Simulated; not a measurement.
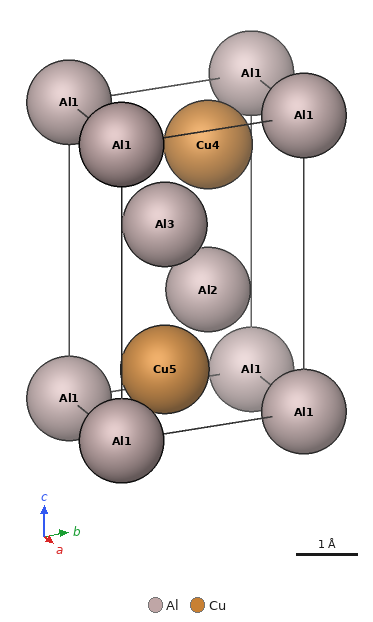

The input geometry of run A (spheres-only view of the cell of the calculation, seen slightly off an axis; atoms are numbered from 1 in the order of the input). An atom can appear more than once, as a periodic image.

**What a change does: geometry relaxation on Al3Cu2**

System: Al3Cu2 (P-3m1, 5 atoms in the cell).
Method of run A: DFT LDA, scalar-relativistic, plane waves, PAW, no spin polarisation.

The structure derives from a Materials Project entry. Text and figures count atoms from 1; the logs count them from 0 in places.

**Input file, run A**
```yaml
crystal:
  lattice:
    - [4.0919516368, 0.0, 0.0]
    - [-2.0459758184, 3.5437340685, 0.0]
    - [0.0, 0.0, 4.9927787]
  atoms:
    - { symbol: Al, position: [0.0, 0.0, 0.0] }
    - { symbol: Al, position: [0.3333333333, 0.6666666667, 0.34992535] }
    - { symbol: Al, position: [0.6666666667, 0.3333333333, 0.65007465] }
    - { symbol: Cu, position: [0.3333333333, 0.6666666667, 0.83951213] }
    - { symbol: Cu, position: [0.6666666667, 0.3333333333, 0.16048787] }
basis:
  ecutwfc: 420
kpoints:
  mp_grid: { grid: [12, 12, 8] }
hamiltonian:
  xc: lda
scf:
  occupations: { method: gaussian, width: 0.1 }
output:
  forces: true
  stress: true
  eigenvalues: true
relax:
  adjacent_minimum: "off"
  f_tol: 0.01
  max_steps: 60
  cell: { stress_tol: 0.05 }
```

Command:
```bash
dft run input.yaml --threads 1 --pin off --max-ram 2560MiB --backend cpu --events-out ev --progress --plain --runs-dir out
```

Hardware: 1 thread of Intel Xeon @ 2.70GHz, 189 GiB of memory available, shared host.

**Output, shortened to warnings, some set-up lines, iterations and results (run A)**
```
Basis set: ecut = 420 eV, 1397 PW (Γ)
Symmetry: 12 space group operations
k-points: 131 of 1152
Initial density: superposition of atomic densities (neutral atoms: chi_scale 0, normalization atom), corrected by the library's trained network
[...]
SCF iter   1: F=—  HF=-14651.017077 eV  |F-HF|=—  |Δ(HF+E_count)|=         —  Δρ=1.05e-2  dr2=3.40e-2  ethr=1.77e-3  ⟨swp⟩=6.2  Hψ=16995  notcnv=0
SCF iter   2: F=—  HF=-14651.008652 eV  |F-HF|=—  |Δ(HF+E_count)|=   8.43e-3  Δρ=2.50e-3  dr2=4.01e-3  ethr=7.23e-5  ⟨swp⟩=2.0  Hψ=7186  notcnv=0  defer=108
SCF iter   3: F=—  HF=-14651.007962 eV  |F-HF|=—  |Δ(HF+E_count)|=   6.90e-4  Δρ=1.83e-3  dr2=1.42e-3  ethr=8.53e-6  ⟨swp⟩=2.0  Hψ=4675  notcnv=0  defer=108
SCF iter   4: F=—  HF=-14651.007718 eV  |F-HF|=—  |Δ(HF+E_count)|=   2.44e-4  Δρ=3.22e-4  dr2=6.95e-5  ethr=3.02e-6  ⟨swp⟩=1.0  Hψ=3656  notcnv=0  defer=108
SCF iter   5: F=—  HF=-14651.007705 eV  |F-HF|=—  |Δ(HF+E_count)|=   1.27e-5  Δρ=4.92e-5  dr2=3.20e-6  ethr=1.48e-7  ⟨swp⟩=1.0  Hψ=3659  notcnv=0  defer=108
[... 31 lines ...]
SCF iter   4: F=—  HF=-14651.031774 eV  |F-HF|=—  |Δ(HF+E_count)|=   8.92e-9  Δρ=5.80e-7  dr2=2.06e-10  ethr=6.75e-11  ⟨swp⟩=2.0  Hψ=5478  notcnv=0
SCF iter   5: F=—  HF=-14651.031774 eV  |F-HF|=—  |Δ(HF+E_count)|=   1.04e-9  Δρ=5.33e-7  dr2=1.12e-10  ethr=1.00e-12  ⟨swp⟩=2.0  Hψ=6863  notcnv=0
SCF iter   6: F=-14651.031774 eV  HF=-14651.031774 eV  |F-HF|=7.28e-12  |Δ(HF+E_count)|=  3.64e-12  Δρ=6.83e-8  dr2=4.48e-12  ethr=1.00e-12  ⟨swp⟩=3.1  Hψ=12816  notcnv=0
SCF 5 converged in 6 iterations: F = -14651.031774 eV  dr2 = 4.48e-12
relax step   5: F+E_penalty+E_count = -14651.03177427 eV  Δ(F+E_penalty+E_count) = +9.384e-4 eV  max|allowed force component| = 8.345e-3 eV/Å  Δτ_max = 0.0000 Å  P = -0.002 …
basis re-selected at this cell: Δ(F+E_penalty+E_count) = +9.384e-4 eV, ΔP = -0.018 GPa vs the last step (what re-selecting the basis moved, of the pressure what is left beyond the Pulay correction that the steps carried, after the strain that the cell walked since its last selection, with what the …
SCF converged after 6 iterations
Free energy (F): -14651.031774 eV
Harris-Foulkes:  -14651.031774 eV  (|F-HF|=7.28e-12)
Internal energy: -14651.025163 eV  (E = F + TS)
E sigma→0 (E₀):  -14651.028469 eV
Entropy (-TS):   -0.006611 eV (-1.322 meV/atom)
Fermi energy:    11.550299 eV
--- Per-component energies (eV) ---
  E_band       = -921.069077
  E_kinetic    = 675.315460
  E_local      = -11549.395507  (includes V_loc(G=0)·N_el)
  E_nonlocal   = 809.915034
  E_hartree    = 5183.804177
  E_xc         = -300.780860
  E_vxc        = -325.016771  (∫ρ·V_xc dr)
  E_paw        = -4507.359403  (= ΣΔE_a)
  E_vpaw       = -899.496053  (= ΣTr[D̂ρ^β])
  E_aug_tail   = 0.000350  (compensation charges beyond the density's cutoff)
  E_ewald      = -4963.590885
  E_core_change = 1.066470  (= ΣΔE_core)
  E_smearing   = -0.006611  (= −TS)
  E_closure    = -0.000000  (closes the sum)
  Σ components = -14651.031774   (vs F -14651.031774, Δ=0.00e0)
--- Forces (eV/Å), atoms counted from 1 ---
  atom   1  Al     0.00000000    -0.00000000     0.00000000
  atom   2  Al     0.00000000     0.00000000     0.00098356
  atom   3  Al    -0.00000000    -0.00000000    -0.00098356
  atom   4  Cu    -0.00000000     0.00000000     0.00834501
  atom   5  Cu     0.00000000    -0.00000000    -0.00834501
  max |Σ_I F_I| component: 1.04e-17 eV/Å
--- Stress (GPa, compression-positive) ---
        0.005745      -0.000000       0.000000
       -0.000000       0.005745      -0.000000
        0.000000      -0.000000      -0.016296
  P = ⅓ Tr σ = -0.0016 GPa (-0.016 kbar)
--- Relaxed structure (4 steps of the walk, 4 accepted, 1 SCFs on fresh bases) ---
  F+E_penalty+E_count = -14651.03177427 eV   max|allowed force component| = 8.345e-3 eV/Å   (the final SCF, on the basis selected at the relaxed cell)
  cell:  # Å, volume = 70.2526 Å³
    - [4.0552973504151915, 1.2605741812554537e-33, -6.3560452774509665e-18]
    - [-2.0276486752075957, 3.5119905253592796, 3.1780226387254882e-18]
    - [-7.755303653204138e-18, 9.228507783958895e-34, 4.9327219354606076]
  atoms:
[...]
```

Run B used a changed input.

**The two runs side by side**

| quantity | run A | run B |
| --- | --- | --- |
| outcome | converged | converged |
| free energy per atom (eV) | −2930.2064 | −2972.7352 |
| energy per atom, smearing taken to zero (eV) | −2930.2057 | −2972.7345 |
| gap on the mesh (eV) | 0.00 | 0.00 |
| pressure (GPa) | 0.00 | 0.01 |
| volume per atom (Å³) | 14.05 | 14.98 |
| largest force (eV/Å) | 0.008 | 0.004 |
| SCF iterations | 31 | 34 |
| irreducible k-points | 131 | 131 |
| wall time (shared host) | 75 s | 66 s |

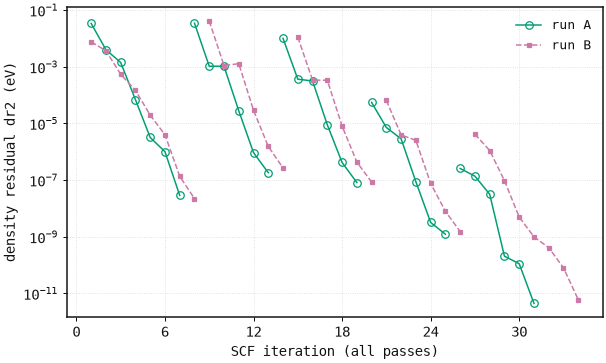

Convergence of the two runs: density residual dr2 against the SCF iteration. A break in a curve parts two SCF passes. Run A takes 31 iterations in all, and run B takes 34.

What was changed in the input?

The change (lines with − go, lines with + come):
```diff
-  xc: lda
+  xc: pbe
```

The total energies belong to different methods, so their difference says nothing on which is more stable or more accurate. The volume per atom goes from 14.05 to 14.98 Å³. The functional changes from LDA to PBE. The SCF takes 34 iterations over all geometry steps against 31.

**Output, shortened to warnings, some set-up lines, iterations and results (run B)**
```
Basis set: ecut = 420 eV, 1397 PW (Γ), exchange–correlation on 60×60×72 points (8 copies of the dense FFT grid, shifted against one another)
Symmetry: 12 space group operations
k-points: 131 of 1152
Initial density: superposition of atomic densities (neutral atoms: chi_scale 0, normalization atom), corrected by the library's trained network
[...]
SCF iter   1: F=—  HF=-14863.648446 eV  |F-HF|=—  |Δ(HF+E_count)|=         —  Δρ=2.44e-3  dr2=7.59e-3  ethr=1.77e-3  ⟨swp⟩=6.3  Hψ=16940  notcnv=0
SCF iter   2: F=—  HF=-14863.647645 eV  |F-HF|=—  |Δ(HF+E_count)|=   8.01e-4  Δρ=1.47e-3  dr2=3.69e-3  ethr=1.62e-5  ⟨swp⟩=1.8  Hψ=5144  notcnv=0
SCF iter   3: F=—  HF=-14863.646914 eV  |F-HF|=—  |Δ(HF+E_count)|=   7.31e-4  Δρ=5.96e-4  dr2=5.47e-4  ethr=7.85e-6  ⟨swp⟩=2.4  Hψ=5395  notcnv=0
SCF iter   4: F=—  HF=-14863.646829 eV  |F-HF|=—  |Δ(HF+E_count)|=   8.47e-5  Δρ=5.12e-4  dr2=1.47e-4  ethr=1.16e-6  ⟨swp⟩=2.0  Hψ=5245  notcnv=0  defer=1
SCF iter   5: F=—  HF=-14863.646823 eV  |F-HF|=—  |Δ(HF+E_count)|=   6.13e-6  Δρ=2.07e-4  dr2=1.97e-5  ethr=3.13e-7  ⟨swp⟩=2.0  Hψ=5461  notcnv=0
[... 34 lines ...]
SCF iter   6: F=—  HF=-14863.676238 eV  |F-HF|=—  |Δ(HF+E_count)|=  1.09e-11  Δρ=5.67e-7  dr2=4.15e-10  ethr=2.12e-12  ⟨swp⟩=2.1  Hψ=5608  notcnv=0
SCF iter   7: F=—  HF=-14863.676238 eV  |F-HF|=—  |Δ(HF+E_count)|=  5.46e-12  Δρ=2.02e-7  dr2=8.04e-11  ethr=1.00e-12  ⟨swp⟩=1.0  Hψ=3803  notcnv=0
SCF iter   8: F=-14863.676238 eV  HF=-14863.676238 eV  |F-HF|=1.82e-12  |Δ(HF+E_count)|=  7.28e-12  Δρ=6.43e-8  dr2=6.06e-12  ethr=1.00e-12  ⟨swp⟩=4.1  Hψ=12133  notcnv=0
SCF 5 converged in 8 iterations: F = -14863.676238 eV  dr2 = 6.06e-12
relax step   5: F+E_penalty+E_count = -14863.67623801 eV  Δ(F+E_penalty+E_count) = -1.219e-3 eV  max|allowed force component| = 3.546e-3 eV/Å  Δτ_max = 0.0000 Å  P = +0.012 …
basis re-selected at this cell: Δ(F+E_penalty+E_count) = -1.219e-3 eV, ΔP = +0.013 GPa vs the last step (what re-selecting the basis moved, of the pressure what is left beyond the Pulay correction that the steps carried, after the strain that the cell walked since its last selection, with what the …
SCF converged after 8 iterations
Free energy (F): -14863.676238 eV
Harris-Foulkes:  -14863.676238 eV  (|F-HF|=1.82e-12)
Internal energy: -14863.668342 eV  (E = F + TS)
E sigma→0 (E₀):  -14863.672290 eV
Entropy (-TS):   -0.007896 eV (-1.579 meV/atom)
Fermi energy:    10.881685 eV
--- Per-component energies (eV) ---
  E_band       = -946.213486
  E_kinetic    = 669.060992
  E_local      = -11702.995374  (includes V_loc(G=0)·N_el)
  E_nonlocal   = 799.147410
  E_hartree    = 5253.970975
  E_xc         = -300.229533
  E_vxc        = -320.665004  (∫ρ·V_xc dr)
  E_paw        = -4719.030190  (= ΣΔE_a)
  E_vpaw       = -898.704200  (= ΣTr[D̂ρ^β])
  E_aug_tail   = 0.000532  (compensation charges beyond the density's cutoff)
  E_ewald      = -4863.593154
  E_smearing   = -0.007896  (= −TS)
  E_closure    = -0.000000  (closes the sum)
  Σ components = -14863.676238   (vs F -14863.676238, Δ=0.00e0)
--- Forces (eV/Å), atoms counted from 1 ---
  atom   1  Al     0.00000000     0.00000000     0.00000000
  atom   2  Al    -0.00000000     0.00000000     0.00060844
  atom   3  Al    -0.00000000    -0.00000000    -0.00060844
  atom   4  Cu     0.00000000     0.00000000     0.00354619
  atom   5  Cu    -0.00000000    -0.00000000    -0.00354619
  max |Σ_I F_I| component: 2.54e-17 eV/Å
--- Stress (GPa, compression-positive) ---
        0.017246      -0.000000       0.000000
       -0.000000       0.017246       0.000000
        0.000000       0.000000       0.000271
  P = ⅓ Tr σ = 0.0116 GPa (0.116 kbar)
--- Relaxed structure (4 steps of the walk, 4 accepted, 1 SCFs on fresh bases) ---
  F+E_penalty+E_count = -14863.67623801 eV   max|allowed force component| = 3.546e-3 eV/Å   (the final SCF, on the basis selected at the relaxed cell)
  cell:  # Å, volume = 74.9103 Å³
    - [4.142652331944555, -1.5126890175065444e-33, 6.633612762341447e-18]
    - [-2.0713261659722777, 3.5876421585108296, -3.316806381170724e-18]
    - [8.093976528493208e-18, -9.228507783958897e-34, 5.040272535189969]
  atoms:
[...]
```
